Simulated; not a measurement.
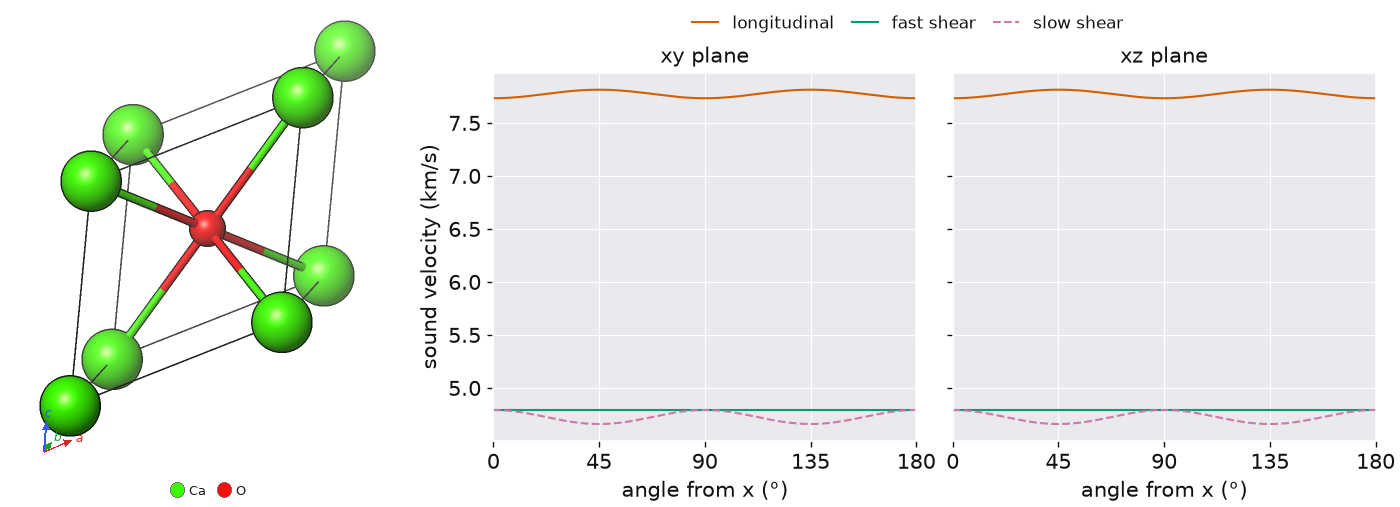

Plotted: sound velocities against the direction of travel in the xy and xz planes, from the elastic constants and the density for CaO, space group Fm-3m (No. 225). The cell is drawn beside the plot.

The given structure:
```
CELL_PARAMETERS angstrom
0.00000 2.40356 2.40356
2.40356 0.00000 2.40356
2.40356 2.40356 0.00000
ATOMIC_POSITIONS crystal
Ca 0.00000 0.00000 0.00000
O 0.50000 0.50000 0.50000
```

Computed with an electronic-structure code: plane-wave DFT, no spin polarisation; elastic constants in Voigt order on the axes of the given cell. Level: PBEsol.

k mesh 7×7×7; occupations fixed; potentials built-in PAW; wave cutoff 420 eV; density cutoff 1680 eV; program settings xc grid level 2, xc grid task forces.

How fast does sound travel along the Cartesian axes?

Along x the longitudinal wave runs at 7.73 km/s and the transverse ones at 4.79 and 4.79 km/s, the same along y and z; along x + y they run at 7.81, 4.79 and 4.66 km/s (density 3.35 g/cm³).

Timing: the PBEsol elastic-constant run behind this (2 atoms in its input) took 2.9 s (wall time) on 2 threads of Arm Neoverse V1, with a peak memory of 0.29 GiB. The host was shared, so the time is rough. The program was a development build.
